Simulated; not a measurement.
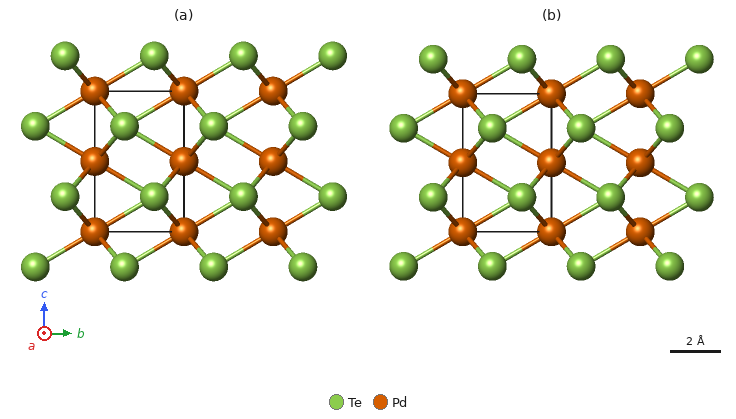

The structure of a crystal of TePd (set up in P6_3/mmc) before (left) and after (right) a relaxation, at one scale.

The picture is a ball-and-stick view of the cell of the calculation, repeated 1 × 2 × 1 with one cell outlined, seen along the a axis.

The run lets cell and atoms move.

Level of theory: Kohn-Sham DFT of a periodic cell, LDA, built-in PAW.

Input file:
```yaml
crystal:
  lattice:
    - [4.1521, 0.0, 0.0]
    - [-2.07605, 3.5958240791, 0.0]
    - [0.0, 0.0, 5.6719]
  atoms:
    - { symbol: Te, position: [0.6666666667, 0.3333333333, 0.75] }
    - { symbol: Te, position: [0.3333333333, 0.6666666667, 0.25] }
    - { symbol: Pd, position: [0.0, 0.0, 0.5] }
    - { symbol: Pd, position: [0.0, 0.0, 0.0] }
hamiltonian:
  xc: lda
  pseudopotentials: { kind: paw }
kpoints:
  mp_grid: { grid: [7, 7, 5] }
scf:
  occupations: { method: fermi_dirac, width: 0.05 }
output:
  forces: true
  stress: true
relax:
  f_tol: 0.01
  max_steps: 40
  cell: { stress_tol: 0.05 }
```

Command:
```bash
dft run input.yaml --threads 2 --pin off --max-ram 5632MiB --backend cpu --events-out ev --progress --plain --runs-dir out
```

What changed between the two?

Answer. After 2 accepted moves (4 points after the start) the energy has fallen by 7.4 meV per atom. All forces vanish by symmetry, so only the cell relaxes. Pressure: −3.42 GPa at the start and 0.00 GPa at the end. The line search rejected the trial step at point 1 of the run, counted from 0. At 1 point the geometry stayed and the basis and grid were re-selected for the new cell (energy shift of 0.2 meV per atom at most each time). No atom moves by more than 0.005 Å relative to the cell. The volume changes by −2.9 %, with a = b 4.152 → 4.130 Å (−0.5 %), c 5.672 → 5.566 Å (−1.9 %). Near-neighbour distances that change, for instance: Pd–Te 2.785 → 2.761 Å. The space group stays P6_3/mmc (No. 194). At step 1 the optimiser overshot: the energy rose above the start, and later steps came back.

The LDA cell relaxation behind this (4 atoms in its input) took 3 s on 2 threads of AMD EPYC 9R45 (Zen 5), with a peak memory of 0.46 GiB. The host was shared, so the time is rough. The program was a development build.
